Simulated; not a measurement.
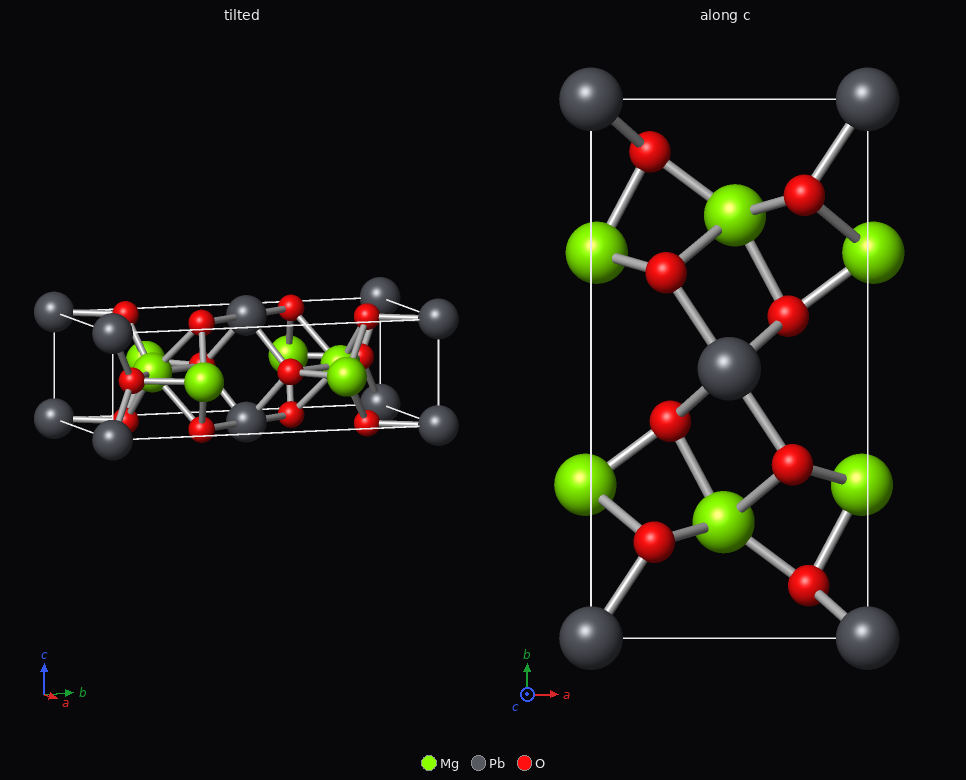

Crystal structure, ball-and-stick style, seen slightly off an axis and along the c axis. Lines trace the edges of the conventional unit cell.

Mg$_{2}$PbO$_{4}$, space group Pbam (No. 55), a = 5.214 Å, b = 10.158 Å, c = 3.163 Å, α = 90.00°, β = 90.00°, γ = 90.00°. The structure comes from a structure listed in the Materials Project. Earlier steps of the study, as a rule a relaxation of our own, may have changed the cell and positions, so they can lie some per cent off the listed ones. The program was used for an electronic-structure calculation on it.

This one geometry was computed with an electronic-structure code (DFT, plane waves, PAW) at five levels of theory: PBE0, PBE, PBE with spin-orbit coupling, r2SCAN and HSE06. It was relaxed beforehand with r2SCAN.

Q: Which level gives the highest pressure at this volume, and what does that say about its equilibrium volume?

A: Highest: PBE (5.5 GPa) and PBE with spin-orbit coupling (5.3 GPa), which points to the largest equilibrium volume. Lowest, with the smallest volume: PBE0 (-1.8 GPa) and HSE06 (-1.7 GPa). Levels within 0.5 GPa of each other can't be told apart.

Q: How does the band gap change with the level of theory?

A: PBE: a gap of 1.37 eV, indirect; PBE with spin-orbit coupling: a gap of 1.39 eV, indirect; r2SCAN: a gap of 1.77 eV, indirect; HSE06: a gap of 2.60 eV, indirect; PBE0: a gap of 3.32 eV, indirect.

Q: Collect the results in a table.

A:
| level | cutoff (eV) | k-mesh of the run's cell | gap (eV) | pressure (GPa) |
| --- | --- | --- | --- | --- |
| PBE0 | 420 | 4×2×4 | 3.32 | -1.8 |
| PBE | 420 | 6×4×8 | 1.37 | 5.5 |
| PBE with spin-orbit coupling | 420 | 6×4×8 | 1.39 | 5.3 |
| r2SCAN | 500 | 6×4×8 | 1.77 | 0.0 |
| HSE06 | 420 | 4×2×4 | 2.60 | -1.7 |

Gaps are taken on the k-mesh, the band path or extra points of each run.

Time and hardware: 5 timed runs behind this (inputs of 14 atoms) needed 6.3 to 59 s of wall time each (median 16 s), on one NVIDIA H100 GPU, with 2 threads of AMD EPYC 7R13 (Zen 3). Among them: r2SCAN single point, 6.3 s; PBE band structure, 11 s; HSE06 single point, 50 s; PBE0 single point, 59 s. The times give a sense of scale, and aren't a controlled comparison. The hosts were shared, and the program was a development build.
